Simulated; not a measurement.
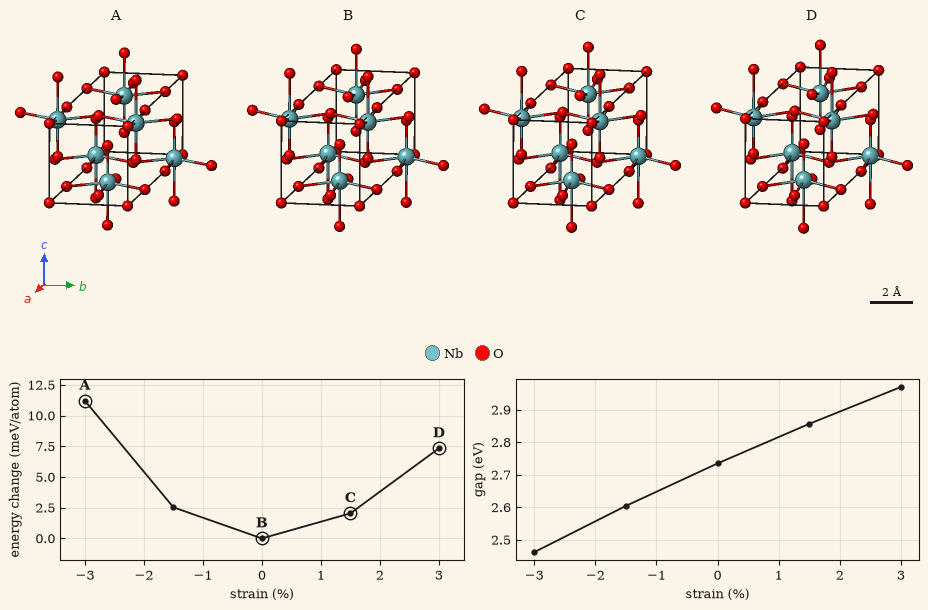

Members of a series of calculations on solid Nb₂O₅ (set up in C2/m), marked on the first curve. A ball-and-stick model of the conventional cell (2 times the calculation's cell), seen slightly off an axis. Lengths and directions refer to the drawn axes.

The calculation used DFT r2SCAN, scalar-relativistic, plane waves, PAW. (plane-wave cutoff 500 eV; k-point mesh 6 × 6 × 6; occupations gaussian; smearing width 0.02 eV; no spin polarisation)

Describe the series.

Answer. Strain along c alone, the other axes held, atoms relaxed. A (strain −3.0 %): energy change 11.2 meV/atom, volume 13.61 Å³ per atom, gap 2.46 eV. B (strain 0.0 %): energy change 0.0 meV/atom, volume 14.03 Å³ per atom, gap 2.74 eV. C (strain 1.5 %): energy change 2.0 meV/atom, volume 14.24 Å³ per atom, gap 2.86 eV. D (strain 3.0 %): energy change 7.3 meV/atom, volume 14.45 Å³ per atom, gap 2.97 eV. The rest compares A with D. The drawn cell changes as follows: a unchanged at 12.895 Å, b unchanged at 3.824 Å, c 3.863 → 4.102 Å (+6.2 %); the volume changes by +6.2 %. Some distances before and after: Nb–O 2.072 → 2.342 Å, Nb–O 1.793 → 1.760 Å, Nb–O 1.983 → 1.999 Å.

Wall-clock times with 7 atoms in the input, where recorded: r2SCAN single point, 14 s; r2SCAN relaxation (4 runs), 67 to 90 s each. They ran on 2 threads of Arm Neoverse V2. This isn't a like-for-like benchmark. The hosts were shared with other jobs. The program was a development build.
